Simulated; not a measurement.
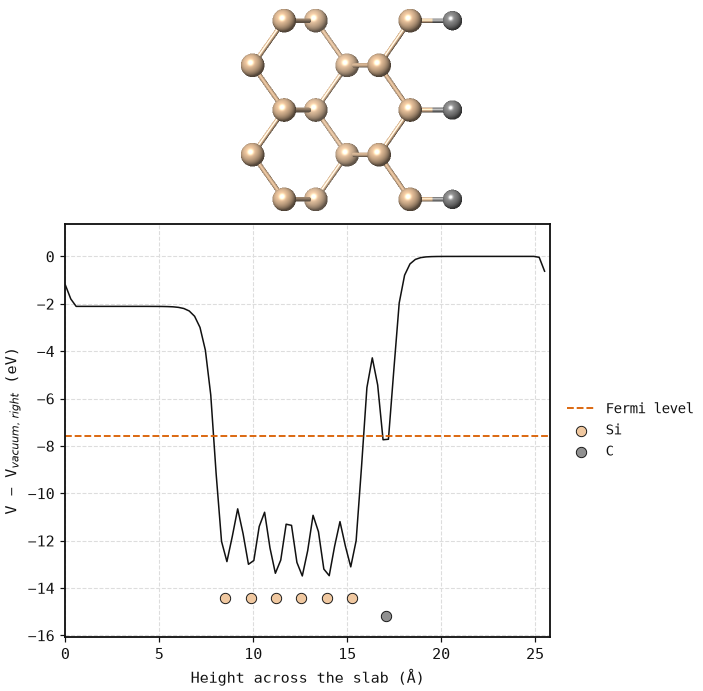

Plane-averaged electrostatic potential energy of an electron across the slab; circles at the bottom mark the heights of the atoms (positions after relaxation). The structure is drawn too.

Input of the run:

```
crystal:
  lattice:
    - [3.8417168285, 0.0, 0.0]
    - [0.0, 3.8417168285, 0.0]
    - [0.0, 0.0, 25.7912600521]
  atoms:
    - { symbol: Si, position: [0.0, 0.5, 0.3295690084] }
    - { symbol: Si, position: [0.0, 0.0, 0.3822322752] }
    - { symbol: Si, position: [0.5, 0.0, 0.4348955421] }
    - { symbol: Si, position: [0.5, 0.5, 0.4872505114] }
    - { symbol: Si, position: [0.0, 0.5, 0.5400001596] }
    - { symbol: Si, position: [0.0, 0.0, 0.5916358883] }
    - { symbol: C, position: [0.0, 0.0, 0.6645287984], spin: 2.0 }
basis:
  ecutwfc: 420
kpoints:
  mp_grid: { grid: [8, 8, 1] }
hamiltonian:
  xc: pbesol
scf:
  occupations: { method: gaussian, width: 0.05 }
output:
  forces: true
  eigenvalues: true
  populations: true
magnetization:
  spin_polarized: true
relax:
  adjacent_minimum: "off"
  f_tol: 0.03
  max_steps: 70
  constraints: [{ sites: [0, 1, 2] }]
efield:
  axis: 3
  dipole_correction: true
  ramp_width: 0.04
```

Run as:
```bash
dft run input.yaml --threads 1 --pin off --max-ram 2560MiB --backend cpu --events-out ev --progress --plain --runs-dir out
```

**Read off the work function of each face.**

The work function is 7.59 eV at the right face and 5.48 eV at the left.

**Do the two faces differ, and what does that say about the slab's dipole?**

The vacuum level is 2.11 eV higher at the right than at the left, so the slab carries a dipole along its normal; the ramp in the vacuum, at or near the edge of the plot, is the dipole correction that keeps each side flat.

**How thick are slab and vacuum?**

The outermost atoms are 8.6 Å apart, which leaves 17.2 Å of vacuum in a cell 25.8 Å high.

Time and hardware: the PBEsol relaxation behind this (7 atoms in its input) took 2.4 min of wall time on one thread of AMD EPYC 9R45 (Zen 5), with a peak memory of 0.8 GiB. The host was shared, and the program was a development build.
